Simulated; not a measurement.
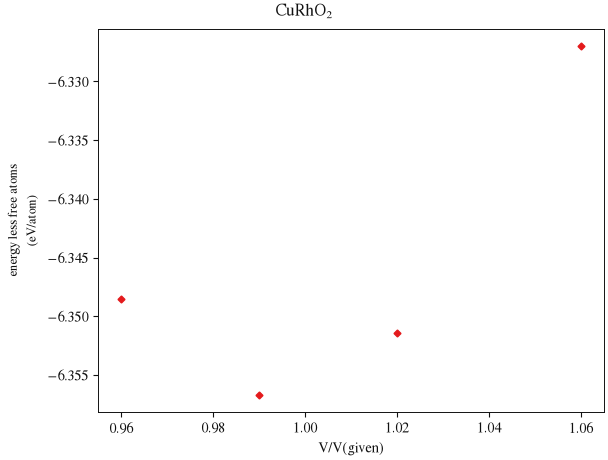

The figure shows the energy less free atoms against V/V(given) for CuRhO₂, space group R-3m (No. 166).

Structure:
```yaml
crystal:
  lattice:
    - [1.53750, 0.88770, 5.72170]
    - [-1.53750, 0.88770, 5.72170]
    - [0.00000, -1.77540, 5.72170]
  atoms:
    - { symbol: Cu, position: [0.00000, 0.00000, 0.00000] }
    - { symbol: Rh, position: [0.50000, 0.50000, 0.50000] }
    - { symbol: O, position: [0.11100, 0.11100, 0.11100] }
    - { symbol: O, position: [0.88900, 0.88900, 0.88900] }
```

How it was computed, with an electronic-structure code: periodic Kohn-Sham DFT of a crystal at fixed atoms, scaled to the stated factor times the given cell; pressure positive in compression, energy less spherical unpolarised free atoms. Level: PBEsol.

```csv
setting,value
method,all-electron LAPW
relativity,scalar
k mesh,14×14×14
occupations,Fermi–Dirac
smearing width,0.05 eV
basis error target,1 (meV/atom)
nucleus,Gaussian
```

V(given) is 11.71 Å³/atom.

From this curve and the settings, what does the calculation give for the pressure at the same points?

The pressure falls from 7.2 GPa at V/V(given) 0.96 to −11.3 GPa at 1.06, and changes sign near 0.99.

```json
{"V/V(given)": "0.96", "pressure (GPa)": "7.2"}
{"V/V(given)": "0.99", "pressure (GPa)": "0.5"}
{"V/V(given)": "1.02", "pressure (GPa)": "-5.2"}
{"V/V(given)": "1.06", "pressure (GPa)": "-11.3"}
```

Caveats: the atomic fractions, and in a volume scan the shape, are frozen while scaling, which makes layered, chain and framework solids too stiff.

Time and hardware: 4 timed runs behind this (inputs of 4 atoms) needed 5.4 to 6.5 min of wall time each, on one thread of Arm Neoverse V1. Launch command: `dft run input.yaml --threads 1 --pin off --max-ram 4096MiB --backend cpu --events-out ev --progress --plain --runs-dir out`. The hosts were shared, so the times are rough. The program was a development build.
